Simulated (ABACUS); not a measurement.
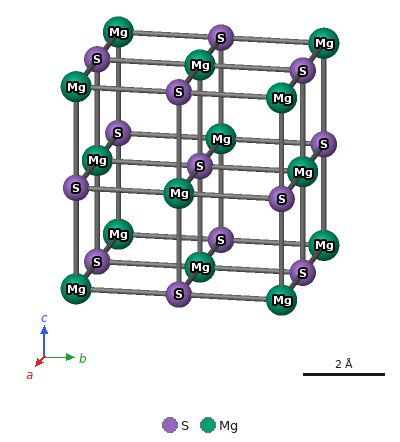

**Figure 1.** The input geometry (ball-and-stick view of the cell 4 times as large as that of the calculation, set on its symmetry axes, seen slightly off an axis). An atom can appear more than once, as a periodic image.

**Band-structure run, with input and output: MgS**

The run: band-structure run of MgS (2 atoms in the cell). Method and program: Kohn-Sham DFT of a periodic cell, PBEsol, PseudoDojo NC SR 0.5 PBE stringent, no spin polarisation (ABACUS 3.10.1).

The structure derives from an entry of the Crystallography Open Database. It belongs to a series of runs on one base structure; here: bands on the converged density.

## What the program printed
```
ABACUS v3.10.1

               Atomic-orbital Based Ab-initio Computation at UStc

 ------------------------------------------------------------------------------------

 READING GENERAL INFORMATION
                           global_out_dir = OUT.MgS/
                           global_in_card = INPUT
                               pseudo_dir = ./
                              orbital_dir =
                                    DSIZE = 4
                                    GSIZE = 1

 READING UNITCELL INFORMATION
                                    ntype = 2
                  lattice constant (Bohr) = 1.88973
              lattice constant (Angstrom) = 1

 READING ATOM TYPE 1
                               atom label = S
                      L=0, number of zeta = 1
                      L=1, number of zeta = 1
                      L=2, number of zeta = 1
             number of atom for this type = 1

 READING ATOM TYPE 2
                               atom label = Mg
                      L=0, number of zeta = 1
                      L=1, number of zeta = 1
                      L=2, number of zeta = 1
             number of atom for this type = 1

                        TOTAL ATOM NUMBER = 2
DIRECT COORDINATES
    atom                   x                   y                   z     mag                  vx                  vy                  vz
taud_S1            0.5000000000        0.5000000000        0.5000000000  0.0000        0.0000000000        0.0000000000        0.0000000000
taud_Mg1            0.0000000000        0.0000000000        0.0000000000  0.0000        0.0000000000        0.0000000000        0.0000000000

                          Volume (Bohr^3) = 237.669
                             Volume (A^3) = 35.2189

 Lattice vectors: (Cartesian coordinate: in unit of a_0)
                   +0            +2.60165            +2.60165
             +2.60165                  +0            +2.60165
             +2.60165            +2.60165                  +0
 Reciprocal vectors: (Cartesian coordinate: in unit of 2 pi/a_0)
            -0.192186           +0.192186           +0.192186
            +0.192186           -0.192186           +0.192186
            +0.192186           +0.192186           -0.192186
 The esolver type has been set to : ksdft_pw

                PAO radial cut off (Bohr) = 7

 Read in pseudopotential file is S.upf
                     pseudopotential type = NC
          exchange-correlation functional = PBE
                 nonlocal core correction = 1
                        valence electrons = 6
                                     lmax = 2
                           number of zeta = 2
                     number of projectors = 6
                           L of projector = 0
                           L of projector = 0
                           L of projector = 1
                           L of projector = 1
                           L of projector = 2
                           L of projector = 2
 XC functional updated to : pbesol
          exchange-correlation functional = PBESOL
                PAO radial cut off (Bohr) = 7

 Read in pseudopotential file is Mg.upf
                     pseudopotential type = NC
          exchange-correlation functional = PBE
                 nonlocal core correction = 0
                        valence electrons = 10
                                     lmax = 1
                           number of zeta = 3
                     number of projectors = 4
                           L of projector = 0
                           L of projector = 0
                           L of projector = 1
                           L of projector = 1
 XC functional updated to : pbesol
          exchange-correlation functional = PBESOL
     initial pseudo atomic orbital number = 9

 SETUP THE ELECTRONS NUMBER
             electron number of element S = 6
       total electron number of element S = 6
            electron number of element Mg = 10
      total electron number of element Mg = 10
            AUTOSET number of electrons:  = 16
                           occupied bands = 8
                                   NBANDS = 18
                                   NLOCAL = 18

%%%%%%%%%%%%%%%%%%%%%%%%%%%%%%%%%%%%%%%%%%%%%%%%%%%%%%%%%%%%%%%%%%%%%%%%%%%%%%%%%%%%%%%%%%%%%%%%%%%%%%%%%%
 Warning: the number of valence electrons in pseudopotential > 2 for Mg: [Ne] 3s2
 Pseudopotentials with additional electrons can yield (more) accurate outcomes, but may be less efficient.
 If you're confident that your chosen pseudopotential is appropriate, you can safely ignore this warning.
%%%%%%%%%%%%%%%%%%%%%%%%%%%%%%%%%%%%%%%%%%%%%%%%%%%%%%%%%%%%%%%%%%%%%%%%%%%%%%%%%%%%%%%%%%%%%%%%%%%%%%%%%%

 SETUP THE PLANE WAVE BASIS
 energy cutoff for charge/potential (unit:Ry) = 336
            fft grid for charge/potential = [ 45, 45, 45 ]
                        fft grid division = [ 1, 1, 1 ]
        big fft grid for charge/potential = [ 45, 45, 45 ]
                                     nbxx = 91125
                                     nrxx = 91125

 SETUP PLANE WAVES FOR CHARGE/POTENTIAL
                    number of plane waves = 24693
                         number of sticks = 1123

 PARALLEL PW FOR CHARGE/POTENTIAL
     PROC   COLUMNS(POT)             PW
        1           1123          24693
 --------------- sum -------------------
        1           1123          24693
                            number of |g| = 277
                                  max |g| = 30.287
                                  min |g| = 0

----------- Double Check Mixing Parameters Begin ------------
mixing_type: broyden
mixing_beta: 0.7
mixing_gg0: 1
mixing_gg0_min: 0.1
mixing_ndim: 8
----------- Double Check Mixing Parameters End ------------

 SETUP K-POINTS
                                    nspin = 1
                                   nkstot = 102
K-POINTS DIRECT COORDINATES
 KPOINTS    DIRECT_X    DIRECT_Y    DIRECT_Z  WEIGHT
       1  0.00000000  0.00000000  0.00000000  1.0000
       2  0.05000000  0.00000000  0.05000000  1.0000
       3  0.10000000  0.00000000  0.10000000  1.0000
       4  0.15000000  0.00000000  0.15000000  1.0000
       5  0.20000000  0.00000000  0.20000000  1.0000
       6  0.25000000  0.00000000  0.25000000  1.0000
       7  0.30000000  0.00000000  0.30000000  1.0000
       8  0.35000000  0.00000000  0.35000000  1.0000
       9  0.40000000  0.00000000  0.40000000  1.0000
      10  0.45000000  0.00000000  0.45000000  1.0000
      11  0.50000000  0.00000000  0.50000000  1.0000
      12  0.50000000  0.02500000  0.52500000  1.0000
      13  0.50000000  0.05000000  0.55000000  1.0000
      14  0.50000000  0.07500000  0.57500000  1.0000
      15  0.50000000  0.10000000  0.60000000  1.0000
      16  0.50000000  0.12500000  0.62500000  1.0000
      17  0.50000000  0.15000000  0.65000000  1.0000
      18  0.50000000  0.17500000  0.67500000  1.0000
      19  0.50000000  0.20000000  0.70000000  1.0000
      20  0.50000000  0.22500000  0.72500000  1.0000
      21  0.50000000  0.25000000  0.75000000  1.0000
      22  0.48750000  0.26250000  0.75000000  1.0000
      23  0.47500000  0.27500000  0.75000000  1.0000
      24  0.46250000  0.28750000  0.75000000  1.0000
      25  0.45000000  0.30000000  0.75000000  1.0000
      26  0.43750000  0.31250000  0.75000000  1.0000
      27  0.42500000  0.32500000  0.75000000  1.0000
      28  0.41250000  0.33750000  0.75000000  1.0000
      29  0.40000000  0.35000000  0.75000000  1.0000
      30  0.38750000  0.36250000  0.75000000  1.0000
[... 72 further k points ...]

           k-point number in this process = 26
       minimum distributed K point number = 25

[... K-POINTS CARTESIAN COORDINATES: 26 rows ...]

[... K-POINTS DIRECT COORDINATES: 26 rows ...]

 SETUP PLANE WAVES FOR WAVE FUNCTIONS
     energy cutoff for wavefunc (unit:Ry) = 84
              fft grid for wave functions = [ 45, 45, 45 ]
                    number of plane waves = 3839
                         number of sticks = 313

 PARALLEL PW FOR WAVE FUNCTIONS
     PROC   COLUMNS(POT)             PW
        1            313           3839
 --------------- sum -------------------
        1            313           3839

 SETUP NONLOCAL PSEUDOPOTENTIALS IN PLANE WAVE BASIS
 S non-local projectors:
 projector 1 L=0
 projector 2 L=0
 projector 3 L=1
 projector 4 L=1
 projector 5 L=2
 projector 6 L=2
 Mg non-local projectors:
 projector 1 L=0
 projector 2 L=0
 projector 3 L=1
 projector 4 L=1
      TOTAL NUMBER OF NONLOCAL PROJECTORS = 26

 Init Non-Local PseudoPotential table :
 Init Non-Local-Pseudopotential done.

                                     npwx = 3119

 Make real space PAO into reciprocal space.
       max mesh points in Pseudopotential = 701
     dq(describe PAO in reciprocal space) = 0.01
                                    max q = 1104

 number of pseudo atomic orbitals for S is 2
WARNING: norm of atomic wavefunction # 1 of atomic type S is 0.999996, renormalized
WARNING: norm of atomic wavefunction # 2 of atomic type S is 0.999693, renormalized

 number of pseudo atomic orbitals for Mg is 3
WARNING: norm of atomic wavefunction # 3 of atomic type Mg is 0.994263, renormalized

 -------------------------------------------
 NONSELF-CONSISTENT
 -------------------------------------------
                                 init_chg = file
 try to read charge from file
 Read in the charge density: OUT.MgS//MgS-CHARGE-DENSITY.restart

 PW ALGORITHM --------------- ION=   1  ELEC=   1--------------------------------
 k(1/102) Iter steps (avg)=11 threshold=1e-07
 k(2/102) Iter steps (avg)=10 threshold=1e-07
 k(3/102) Iter steps (avg)=10 threshold=1e-07
 k(4/102) Iter steps (avg)=11 threshold=1e-07
 k(5/102) Iter steps (avg)=12 threshold=1e-07
 k(6/102) Iter steps (avg)=13 threshold=1e-07
 k(7/102) Iter steps (avg)=15 threshold=1e-07
 k(8/102) Iter steps (avg)=18 threshold=1e-07
 k(9/102) Iter steps (avg)=17 threshold=1e-07
 k(10/102) Iter steps (avg)=18 threshold=1e-07
 k(11/102) Iter steps (avg)=18 threshold=1e-07
 k(12/102) Iter steps (avg)=19 threshold=1e-07
 k(13/102) Iter steps (avg)=18 threshold=1e-07
 k(14/102) Iter steps (avg)=17 threshold=1e-07
 k(15/102) Iter steps (avg)=16 threshold=1e-07
 k(16/102) Iter steps (avg)=21 threshold=1e-07
 k(17/102) Iter steps (avg)=17 threshold=1e-07
 k(18/102) Iter steps (avg)=19 threshold=1e-07
 k(19/102) Iter steps (avg)=17 threshold=1e-07
 k(20/102) Iter steps (avg)=18 threshold=1e-07
 k(21/102) Iter steps (avg)=18 threshold=1e-07
 k(22/102) Iter steps (avg)=17 threshold=1e-07
 k(23/102) Iter steps (avg)=16 threshold=1e-07
 k(24/102) Iter steps (avg)=16 threshold=1e-07
 k(25/102) Iter steps (avg)=15 threshold=1e-07
 k(26/102) Iter steps (avg)=17 threshold=1e-07
[... levels at 26 k points of this process ...]

 Density error is 0.00000000000
                          Error Threshold = 1.00000000000e-07
----------------------------------------------------------
     Energy           Rydberg                 eV
----------------------------------------------------------
 E_KohnSham     -140.7081336095      -1914.4323720344
 E_KS(sigma->0) -140.7081336095      -1914.4323720344
 E_Harris       -140.7081336095      -1914.4323720344
 E_band         -24.3306719728       -331.0357749987
 E_one_elec     -86.3801657596       -1175.2624485152
 E_Hartree      44.3117219882        602.8919072308
 E_xc           -21.9262133120       -298.3214366063
 E_Ewald        -76.7134765261       -1043.7403941436
 E_entropy(-TS) -0.0000000000        -0.0000000000
 E_descf        0.0000000000         0.0000000000
 E_exx          0.0000000000         0.0000000000
 E_Fermi        0.5803322505         7.8958253401
----------------------------------------------------------

 charge density convergence is achieved
 final etot is -1914.4323720 eV
 EFERMI = 7.8958253401 eV

 STATE ENERGY(eV) AND OCCUPATIONS    NSPIN == 1
 1/26 kpoint (Cartesian) = 0.0000 0.0000 0.0000 (3119 pws)
       1       -68.1706      0.0196078
       2       -34.8476      0.0196078
       3       -34.8476      0.0196078
       4       -34.8476      0.0196078
       5       -6.36569      0.0196078
       6        6.33226      0.0196078
       7        6.33226      0.0196078
       8        6.33226      0.0196078
       9        9.90850    6.46427e-20
      10        14.1645    6.97516e-57
      11        14.1645    6.97516e-57
      12        14.1645    6.97516e-57
      13        16.5889    6.09765e-78
      14        16.5889    6.09765e-78
      15        18.6283        0.00000
      16        19.4725        0.00000
      17        19.4725        0.00000
      18        19.4725        0.00000

 2/26 kpoint (Cartesian) = 0.0000 0.019219 0.0000 (3111 pws)
       1       -68.1706      0.0196078
       2       -34.8478      0.0196078
       3       -34.8477      0.0196078
       4       -34.8477      0.0196078
       5       -6.33233      0.0196078
       6        6.11804      0.0196078
       7        6.27377      0.0196078
       8        6.27377      0.0196078
       9        10.1527    4.89533e-22
      10        13.9621    3.99235e-55
      11        14.2786    7.11532e-58
      12        14.2786    7.11532e-58
      13        16.1359    5.24792e-74
      14        16.6309    2.63150e-78
      15        18.9375        0.00000
      16        19.5554        0.00000
      17        19.5554        0.00000
      18        19.9142        0.00000

 3/26 kpoint (Cartesian) = 0.0000 0.038437 0.0000 (3091 pws)
       1       -68.1705      0.0196078
       2       -34.8482      0.0196078
       3       -34.8478      0.0196078
       4       -34.8478      0.0196078
       5       -6.23389      0.0196078
       6        5.60564      0.0196078
       7        6.11180      0.0196078
       8        6.11180      0.0196078
       9        10.7381    4.02273e-27
      10        13.4784    6.35168e-51
      11        14.6041    1.05972e-60
      12        14.6041    1.05972e-60
      13        15.2300    3.88016e-66
      14        16.7558    2.16571e-79
      15        19.7412        0.00000
      16        19.8067        0.00000
      17        19.8067        0.00000
      18        20.8115        0.00000

 4/26 kpoint (Cartesian) = 0.0000 0.057656 0.0000 (3103 pws)
       1       -68.1705      0.0196078
       2       -34.8489      0.0196078
       3       -34.8481      0.0196078
       4       -34.8481      0.0196078
       5       -6.07545      0.0196078
       6        4.98032      0.0196078
       7        5.87928      0.0196078
       8        5.87928      0.0196078
       9        11.3922    8.38378e-33
      10        12.8984    6.93368e-46
      11        14.3507    1.68381e-58
      12        15.0986    5.37412e-65
      13        15.0986    5.37411e-65
      14        16.9598    3.66516e-81
      15        20.2323        0.00000
      16        20.2323        0.00000
      17        20.8532        0.00000
      18        21.8016        0.00000

 5/26 kpoint (Cartesian) = 0.0000 0.076874 0.0000 (3086 pws)
       1       -68.1704      0.0196078
       2       -34.8498      0.0196078
       3       -34.8485      0.0196078
       4       -34.8485      0.0196078
       5       -5.86588      0.0196078
       6        4.34200      0.0196078
       7        5.61381      0.0196078
       8        5.61381      0.0196078
       9        11.6784    2.73722e-35
      10        12.3267    6.40105e-41
      11        13.9680    3.54965e-55
      12        15.7116    2.54200e-70
      13        15.7116    2.54200e-70
      14        17.2357    1.47046e-83
      15        20.8376        0.00000
      16        20.8376        0.00000
      17        22.1660        0.00000
      18        22.8018        0.00000

 6/26 kpoint (Cartesian) = 0.0000 0.096093 0.0000 (3066 pws)
       1       -68.1703      0.0196078
       2       -34.8507      0.0196078
       3       -34.8489      0.0196078
       4       -34.8489      0.0196078
       5       -5.61862      0.0196078
       6        3.73817      0.0196078
       7        5.34770      0.0196078
       8        5.34770      0.0196078
       9        11.2498    1.44607e-31
      10        11.8113    1.91989e-36
      11        14.4397    2.83621e-59
      12        16.3989    2.72814e-76
      13        16.3989    2.72814e-76
      14        17.5716    1.77654e-86
      15        21.6164        0.00000
      16        21.6164        0.00000
      17        23.6271        0.00000
      18        23.8134        0.00000

[... levels at 20 further k points ...]

 --------------------------------------------
 !FINAL_ETOT_IS -1914.432372034385 eV
 --------------------------------------------

 Output bands in file: OUT.MgS/BANDS_1.dat
```

## Standard output
```
ABACUS v3.10.1

               Atomic-orbital Based Ab-initio Computation at UStc

 dft_functional readin is: pbesol
 dft_functional in pseudopot file is: PBE
 Please make sure this is what you need
 dft_functional readin is: pbesol
 dft_functional in pseudopot file is: PBE
 Please make sure this is what you need

%%%%%%%%%%%%%%%%%%%%%%%%%%%%%%%%%%%%%%%%%%%%%%%%%%%%%%%%%%%%%%%%%%%%%%%%%%%%%%%%%%%%%%%%%%%%%%%%%%%%%%%%%
 Warning: the number of valence electrons in pseudopotential > 2 for Mg: [Ne] 3s2
 Pseudopotentials with additional electrons can yield (more) accurate outcomes, but may be less efficient.
 If you're confident that your chosen pseudopotential is appropriate, you can safely ignore this warning.
%%%%%%%%%%%%%%%%%%%%%%%%%%%%%%%%%%%%%%%%%%%%%%%%%%%%%%%%%%%%%%%%%%%%%%%%%%%%%%%%%%%%%%%%%%%%%%%%%%%%%%%%%

 UNIFORM GRID DIM        : 45 * 45 * 45
 UNIFORM GRID DIM(BIG)   : 45 * 45 * 45
 ---------------------------------------------------------
 ---------------------------------------------------------
 SPIN    KPOINTS         PROCESSORS  THREADS
 1       102             4           4
 ---------------------------------------------------------
 Use plane wave basis
 ---------------------------------------------------------
 ELEMENT NATOM       XC
 S       1
 Mg      1
 ---------------------------------------------------------
 Initial plane wave basis and FFT box
 ---------------------------------------------------------
 -------------------------------------------
 NONSELF-CONSISTENT :
 -------------------------------------------
 START CHARGE      : file
 ITER       ETOT/eV          EDIFF/eV         DRHO     TIME/s
 DA1     -1.91443237e+03   0.00000000e+00   0.0000e+00   6.46
```

The run was set up as follows.

## Input file
```
INPUT_PARAMETERS
suffix              MgS
calculation         nscf
basis_type          pw
pseudo_dir          ./
symmetry            -1
dft_functional      pbesol
ecutwfc             84.0
pseudo_rcut         7
nspin               1
nbands              18
ks_solver           dav
smearing_method     fd
smearing_sigma      0.00367493
scf_thr             1e-08
scf_nmax            100
mixing_type         broyden
mixing_beta         0.7
init_chg            file
pw_diag_thr         1e-07
out_band            1
kpar                4
```

## File STRU
```
ATOMIC_SPECIES
S 32.0600 S.upf
Mg 24.3050 Mg.upf

LATTICE_CONSTANT
1.8897261246

LATTICE_VECTORS
0.0000000000 2.6016500000 2.6016500000
2.6016500000 0.0000000000 2.6016500000
2.6016500000 2.6016500000 0.0000000000

ATOMIC_POSITIONS
Direct

S
0.0
1
0.5000000000 0.5000000000 0.5000000000 1 1 1

Mg
0.0
1
0.0000000000 0.0000000000 0.0000000000 1 1 1
```

## File KPT
```
K_POINTS
12
Line
0.00000000 0.00000000 0.00000000 10 // G
0.50000000 0.00000000 0.50000000 10 // X
0.50000000 0.25000000 0.75000000 10 // W
0.37500000 0.37500000 0.75000000 10 // K
0.00000000 0.00000000 0.00000000 10 // G
0.50000000 0.50000000 0.50000000 10 // L
0.62500000 0.25000000 0.62500000 10 // U
0.50000000 0.25000000 0.75000000 10 // W
0.50000000 0.50000000 0.50000000 10 // L
0.37500000 0.37500000 0.75000000 1 // K
0.62500000 0.25000000 0.62500000 10 // U
0.50000000 0.00000000 0.50000000 1 // X
```

Run as:
```bash
OMP_NUM_THREADS=1 mpirun -np 4 abacus > log
```

## Key numbers

```json
{"quantity": "outcome", "value": "converged"}
{"quantity": "space group (tolerance 0.01 Å)", "value": "Fm-3m (225)"}
{"quantity": "electrons treated", "value": "16"}
{"quantity": "gap on the band path", "value": "2.68 eV"}
{"quantity": "hardware", "value": "4 threads of Intel Xeon (Granite Rapids), 32 GiB of memory available, shared host"}
{"quantity": "wall time", "value": "6.9 s (CPU time 27 s)"}
{"quantity": "peak memory", "value": "0.36 GiB"}
```
